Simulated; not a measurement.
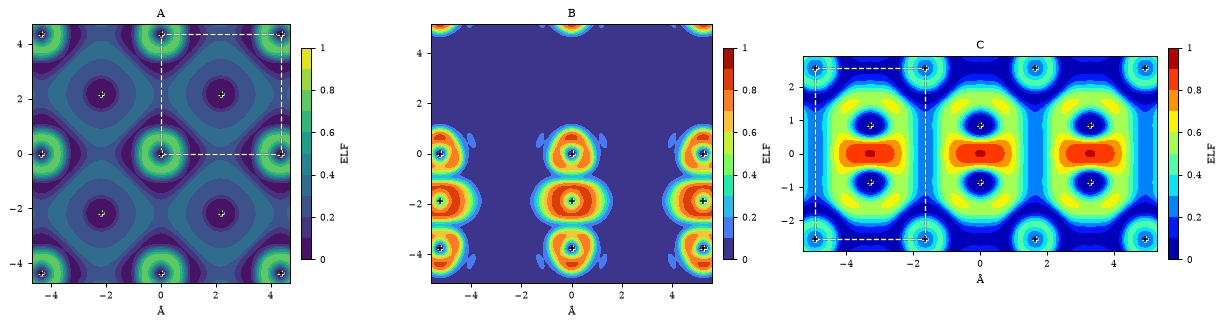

The electron localisation function of 3 systems, each on a plane through atoms (crosses mark nuclei in the plane).

These are results of an electronic-structure code, DFT PBEsol, scalar-relativistic, plane waves, PAW, not measurements.

System 1: MgB$_{2}$, the (110) plane of the conventional cell. Space group P6/mmm; changed on purpose from its base cell (volume × 0.88, shape and atoms relaxed); computed pressure about 24 GPa in this cell.

```
Mg B
1.0
     2.96256    0.00000    0.00000
    -1.48128    2.56565    0.00000
     0.00000    0.00000    3.29144
Mg B
1 2
Direct
  0.00000 0.00000 0.00000
  0.33333 0.66667 0.50000
  0.66667 0.33333 0.50000
```

System 2: ScIn$_{3}$, the (100) plane of the conventional cell. Space group Pm-3m; changed on purpose from its base cell (volume × 0.94); computed pressure about 5 GPa in this cell.

System 3: Ta$_{2}$O$_{5}$, the (010) plane of the conventional cell. Space group I4/mmm; a structure from a database of computed crystals, not necessarily the ambient phase.

```
CELL_PARAMETERS angstrom
5.24073 0.00000 0.00000
0.00000 5.24073 0.00000
0.00000 0.00000 9.58289
ATOMIC_POSITIONS crystal
Ta 0.00000 0.00000 0.19664
Ta 0.50000 0.50000 0.69664
Ta 0.00000 0.00000 0.80336
Ta 0.50000 0.50000 0.30336
O 0.00000 0.00000 0.00000
O 0.50000 0.50000 0.50000
O 0.75000 0.25000 0.25000
O 0.25000 0.75000 0.75000
O 0.25000 0.75000 0.25000
O 0.75000 0.25000 0.75000
O 0.25000 0.25000 0.75000
O 0.75000 0.75000 0.25000
O 0.25000 0.25000 0.25000
O 0.75000 0.75000 0.75000
```

Question: Match each panel to its system.

Answer: Panel A is system 2, ScIn$_{3}$: the plane holds Sc and In. Sc–In (3.08 Å): the ELF is about 0.30 at the midpoint. Panel B is system 3, Ta$_{2}$O$_{5}$: the plane holds Ta and O. Ta–O (1.88 Å): the ELF peaks at about 0.80 in the valence shell of O, 0.6 Å from its nucleus, and drops to about 0.25 between the two atoms; no shared electron pair shows on this line. Panel C is system 1, MgB$_{2}$: the plane holds Mg and B. B–B (1.71 Å): the ELF peaks at about 0.90 between the atoms.

Wall time of the runs: PBEsol fixed-volume relaxation (3 atoms), 12 s on one thread; PBEsol single point (2 runs, 4 to 7 atoms), 12 to 20 s each on 1 to 2 threads. They ran on various AMD EPYC and Arm Neoverse processors. Launch command of the longest: `dft run input.yaml --threads 2 --pin off --max-ram 5120MiB --backend cpu --events-out ev --progress --plain --runs-dir out`. Each time covers all that its run computed. The hosts were shared with other jobs. The program was a development build.
